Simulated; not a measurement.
```
Zn Ge As
1.0
     4.04554    0.00000    0.00000
     0.00000    4.04554    0.00000
     0.00000    0.00000    5.75165
Zn Ge As
1 1 2
Cartesian
  2.0228 2.0228 0.0000
  0.0000 0.0000 2.8758
  2.0228 0.0000 4.3569
  0.0000 2.0228 1.3948
```

Space group P-4m2; the calculation finds a residual pressure of about −3 GPa at this fixed cell. No gap opens at this level; semilocal functionals can close small gaps. The cell comes from a database of computed structures, not from a measurement.

These are results of an electronic-structure code, DFT r2SCAN, scalar-relativistic, plane waves, PAW, not measurements.

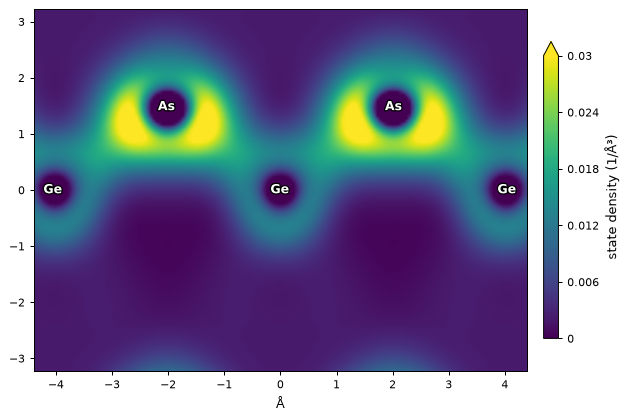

ZnGeAs2. Density of the Kohn–Sham states from −0.25 to +0.25 eV about the Fermi level (the states at the Fermi level), scaled to one electron a cell: a map on the (010) plane of the conventional cell.

In a PAW calculation such maps are meaningful between the atoms, not at the nuclei.

Describe these states.

Projected on a minimal set of atomic orbitals (Löwdin), they are As 4p (85 %). In space (atomic cells sized by Bader volumes) the density divides as As about 75 %, Zn about 15 % and Ge about 10 %.

Cost of the run: 56 s on 1 thread of Arm Neoverse N1 (shared host), peak memory 0.56 GiB.
